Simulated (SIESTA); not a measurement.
System: Ta₂O₅ (space group P1).

Computed with SIESTA 5.4.2: DFT in numerical atomic orbitals with pseudopotentials, no spin polarisation; energies at scaled volumes of the given cell, shape and fractions fixed, counted from the fit's minimum, third-order Birch-Murnaghan fit. All runs: no spin polarisation.

k mesh 6×5×3; occupations Fermi–Dirac; smearing width 0.05 eV; potentials PseudoDojo 0.4 standard, converted to PSML, two zetas on semicore shells.

What does the calculation give for the pressure against volume, with one curve for each functional? The cases: PBEsol; LDA.

The fitted equilibrium volumes, smallest first, are LDA 14.800, PBEsol 15.155 Å³/atom. The fitted bulk moduli, smallest first, are PBEsol 197.0, LDA 209.9 GPa. For PBEsol, the pressure falls from 10.83 GPa at volume 14.42 Å³/atom to −11.97 GPa at 16.26 Å³/atom, and changes sign near 15.16 Å³/atom. For LDA, the pressure falls from 5.73 GPa at volume 14.42 Å³/atom to −16.19 GPa at 16.26 Å³/atom, and changes sign near 14.80 Å³/atom.

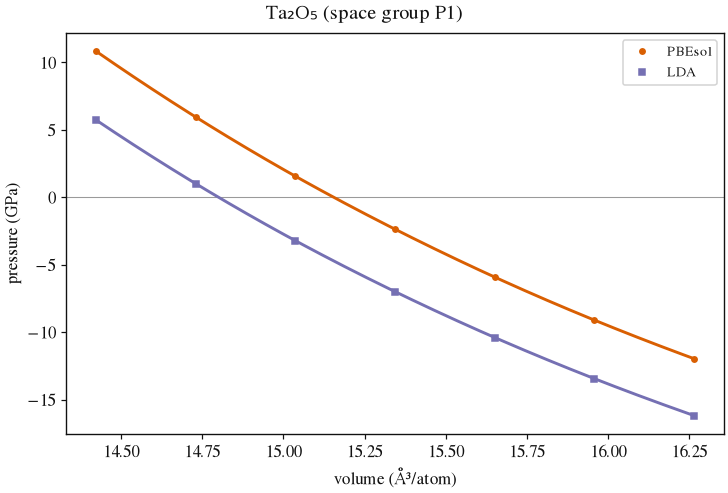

Note: mulliken charges of long orbitals; short basis over semicore shells; the atomic fractions, and in a volume scan the shape, are frozen while scaling, which makes layered, chain and framework solids too stiff.

Wall times with 7 atoms in the input: PBEsol single point (7 runs), 4.3 to 5.7 min each; LDA single point (7 runs), 4.4 to 6.1 min each; PBEsol equation of state, 35 min; LDA equation of state, 35 min. They ran on one thread of Intel Xeon at 2.5 GHz (Skylake/Cascade Lake). This isn't a like-for-like benchmark. The hosts were shared with other jobs, which can slow a run.
